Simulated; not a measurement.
System: Ta, space group Fm-3m (No. 225).

Starting cell:
```xyz
6
Lattice="2.1100 -2.1100 0.0000 2.1100 0.0000 -2.1100 8.4400 8.4400 8.4400" Properties=species:S:1:pos:R:3 pbc="T T T"
Ta    3.5165   -0.7035   -0.7035
Ta    7.7365    7.7365    7.7365
Ta    3.5165    1.4065    1.4065
Ta    7.7365    3.5165    3.5165
Ta    3.5165    3.5165    3.5165
Ta    7.7365    5.6265    5.6265
```

How it was computed, with an electronic-structure code: rigid opening of a crystal across a plane by lengthening cell vector c along the normal, one cut a cell, unrelaxed, by plane-wave density functional theory with PAW datasets, free energies less that of the undisturbed cell; scalar-relativistic. Level: PBEsol, no spin polarisation.

- wave cutoff: 420 eV
- k mesh: 18×18×4
- occupations: Gaussian
- smearing width: 0.15 eV
- k shift: (0, 0, 0) (mesh steps)
- start: as given
- height of the cut: 0 (fraction of cell vector c)

What does the calculation give for the separation energy and traction against opening? The opening takes the values −0.30, −0.15, 0.00, 0.25, 0.50, 0.75, 1.00, 1.50, 2.00, 3.00, 4.50, 6.00 Å.

The energy levels off at about 5370 mJ/m², the work of separating the two rigid halves, or 2680 mJ/m² for each new face on average. The energy rises on both sides of the starting structure, which is therefore the lowest of these points. The separation energy is 389.5 mJ/m² at opening −0.30 Å and 5366.9 mJ/m² at 6.00 Å; the lowest computed point is at opening 0.00 Å (0.0 mJ/m²), in a single well. The traction goes from −35.38 GPa at opening −0.30 Å to 0.01 GPa at 6.00 Å, not monotonically, with a high of 32.42 GPa at 0.50 Å. The greatest sampled traction is 32.4 GPa.

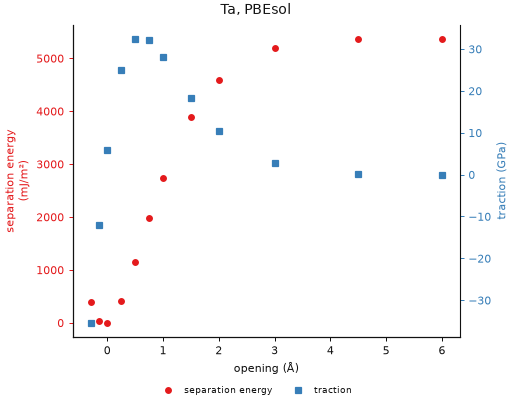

Limits of the calculation: reference crystal is not relaxed.

Run times: 12 of the runs behind this (PBEsol single point; inputs of 6 atoms) took 7.6 to 15 s of wall time each (median 9.6 s), on 2 threads of Intel Xeon 6975P-C (Granite Rapids). Launch command: `dft run input.yaml --threads 2 --pin off --max-ram 5120MiB --backend cpu --events-out ev --progress --plain --runs-dir out`. The hosts were shared, so the times are rough. The program was a development build.
